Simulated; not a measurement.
InGaAs2 and related structures: several calculations on one system

## 1. Relaxation

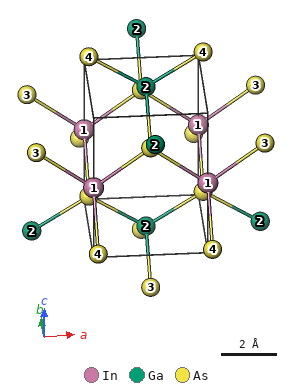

Starting structure of a crystal of InGaAs$_{2}$ (set up in P-4m2). A ball-and-stick model of the cell of the calculation, seen from a free direction.

Level of theory: DFT PBEsol, scalar-relativistic, plane waves, PAW.

Input
```yaml
crystal:
  lattice:
    - [4.2250012014, 0.0, 0.0]
    - [0.0, 4.2250012014, 0.0]
    - [0.0, 0.0, 5.962148]
  atoms:
    - { symbol: In, position: [0.0, 0.0, 0.5] }
    - { symbol: Ga, position: [0.5, 0.5, 0.0] }
    - { symbol: As, position: [0.5, 0.0, 0.768475] }
    - { symbol: As, position: [0.0, 0.5, 0.231525] }
basis:
  ecutwfc: 420
kpoints:
  mp_grid: { grid: [10, 10, 8] }
hamiltonian:
  xc: pbesol
scf:
  occupations: { method: gaussian, width: 0.1 }
output:
  forces: true
  stress: true
  eigenvalues: true
  write_density: true
  write_potential: true
  elf: true
  volumetric_format: npy
relax:
  adjacent_minimum: "off"
  f_tol: 0.005
  max_steps: 80
  cell: { stress_tol: 0.05 }
```

Launched with:
```bash
dft run input.yaml --threads 1 --pin off --max-ram 2560MiB --backend cpu --events-out ev --progress --plain --runs-dir out
```

Q: Predict the outcome.

A: The energy falls by 11.3 meV per atom in 3 accepted moves (4 points after the start). Largest force component: 0.036 eV/Å at the start, 0.0013 eV/Å at the end. The pressure goes from −2.66 to −0.02 GPa. The SCF was repeated once at an unchanged geometry on a basis and grid sized afresh for the cell, which shifted the energy by 0.2 meV per atom at most. The largest moves relative to the cell, 0.007 Å, are those of As3 and As4. As4 goes along −c. Ga and In stay in place. The volume changes by −4.7 %, with a = b 4.225 → 4.144 Å (−1.9 %), c 5.962 → 5.904 Å (−1.0 %). Among the contacts that change: Ga2–As3 2.524 → 2.478 Å, In1–As3 2.650 → 2.613 Å. The space group stays P-4m2 (No. 115). The run took 51 s on 1 thread of AMD EPYC 9R45 96-Core Processor (Zen 5), on a shared host, peak memory 0.66 GiB.

Step by step:

```tsv
step	E − E(0), meV/atom	largest force component, eV/Å	pressure, GPa	volume, Å³/atom	note
0	0.00	0.0358	-2.66	26.607	
1	-10.03	0.2258	0.66	25.105	
2	-11.41	0.0713	-0.01	25.335	
3	-11.52	0.0013	-0.02	25.348	
4	-11.29	0.0013	-0.02	25.348	same geometry, new basis
```

After the run, drawn alike:

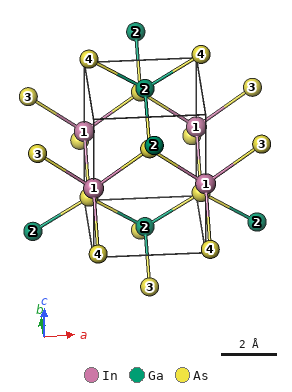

## 2. Relaxation

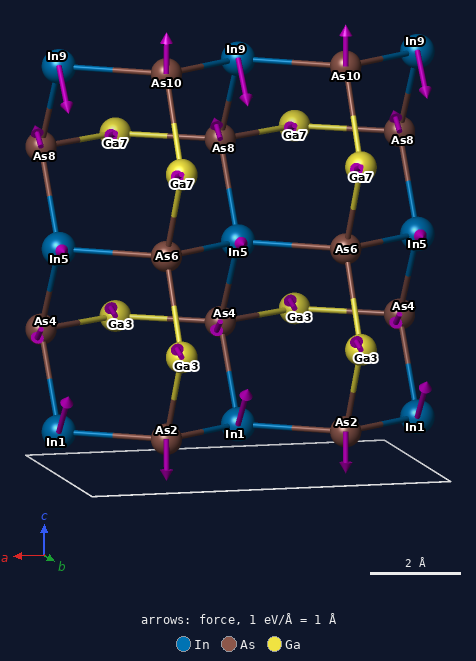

Starting geometry of a slab of composition In3Ga2As5 (cut from the P-4m2 phase) with the computed forces as purple arrows. The picture is a ball-and-stick view of the 2 × 1 repeat of the cell, outlined in the plane, without the vacuum, seen from a free direction.

Case: (1 0 0) slab, atoms relaxed. The slab is the (1 0 0) face of InGaAs2.

The calculation used DFT PBEsol, scalar-relativistic, plane waves, PAW. Set-up: plane-wave cutoff 420 eV; k-point mesh 8 × 6 × 1; occupations gaussian; smearing width 0.1 eV; no spin polarisation; dipole correction; atoms relaxed in a fixed cell; force threshold 0.02 eV/Å; at most 60 steps.

Is this structure relaxed? If not, where do the atoms go?

Answer. It isn't relaxed: the largest force vector, on In atoms, is 1.28 eV/Å. The final displacements follow the starting forces only in part (cosine between the two patterns 0.84). The largest moves relative to the layer's centre, 0.56 Å, are those of In1 and In9. In9 goes at 33° to the normal (−c side). By element the largest moves are In 0.56 Å, As 0.22 Å, Ga 0.17 Å. The cell stays as it was. Near-neighbour distances that change, for instance: In1–As2 2.613 → 2.582 Å, As8–In9 2.613 → 2.588 Å, As4–In5 2.613 → 2.636 Å, In5–As6 2.613 → 2.630 Å. Among the angles between lasting bonds that change: In1–As2–Ga3 109.5° → 90.7°, In1–As4–In5 104.9° → 90.3°, As2–In1–As4 111.8° → 125.6°. The energy falls by 1.139 eV per cell of the calculation in 4 geometry steps. The largest force component goes from 0.95 to 0.018 eV/Å. Cost: 2.4 min on 1 thread of AMD EPYC 9R45 96-Core Processor (Zen 5), with other jobs on the host, peak memory 1.2 GiB.

## 3. A change

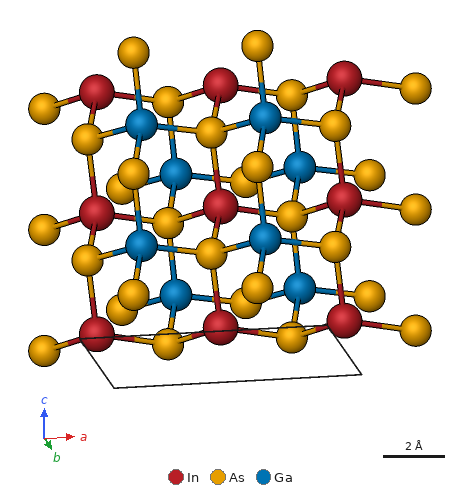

This is a (1 0 0) slab of InGaAs$_{2}$ as cut from the relaxed bulk. Style: ball-and-stick. Shown: the 2 × 1 repeat of the cell, outlined in the plane, without the vacuum, from a free direction.

Level of theory: DFT PBEsol, scalar-relativistic, plane waves, PAW. Settings: plane-wave cutoff 420 eV; occupations gaussian; smearing width 0.1 eV; no spin polarisation. The k-mesh is chosen for each cell (8×6×8, 8×6×1).

Now this is done to it. The atoms of the slab are relaxed at the bulk's in-plane cell.

> What is the effect?

The slab isn't stoichiometric; relaxing it gains 0.373 J/m². The top spacing, between the InAs and GaAs planes, goes from 2.07 to 1.90 Å (−8.3 %), the bottom one (InAs to GaAs) from 2.07 to 1.90 Å (−8.3 %). The top plane rumples by 0.65 Å. The cell doesn't change. The largest moves relative to the layer's centre, 0.56 Å, are those of In atoms. By element the largest moves are In 0.56 Å, As 0.22 Å, Ga 0.17 Å. Near-neighbour distances before and after: As–In 2.613 → 2.582 to 2.636 Å, As–Ga 2.478 → 2.464 to 2.490 Å.

The changed structure in the same view:

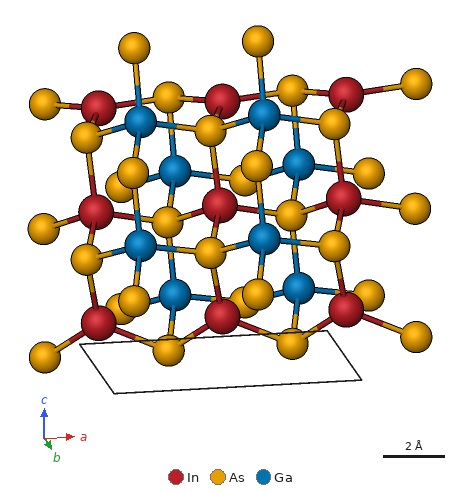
